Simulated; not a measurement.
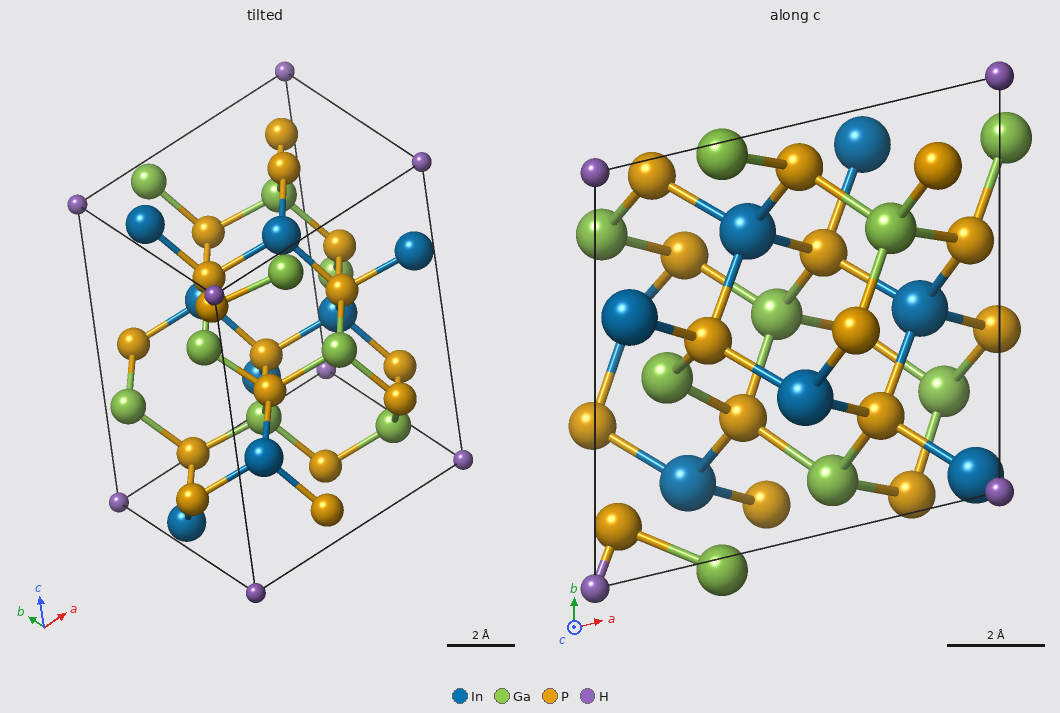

An orthographic ball-and-stick view of the structure, slightly off an axis and along the c axis. The simulation cell is outlined; an atom on or near a face, edge or corner is repeated at each equivalent position.

The material is In7Ga7P14H. The structure is triclinic, space group P1. The cell has 29 atoms, namely 7 In, 7 Ga, 14 P, 1 H. Each In atom has four P in a distorted tetrahedral arrangement at about 2.5 to 2.6 Å around it. H is coordinated by one P at about 1.4 Å. The bonds build a three-dimensional framework.

It goes back to a structure listed in the Materials Project, repeated into a supercell with a point defect put in. The atoms were relaxed in a fixed cell with DFT PBE, scalar-relativistic, plane waves, PAW.

The PBE relaxation behind this (29 atoms in its input) needed 2.4 min (wall time) on 4 threads of Arm Neoverse V2, with a peak memory of 2.1 GiB. The host was shared with other jobs. The program was a development build.
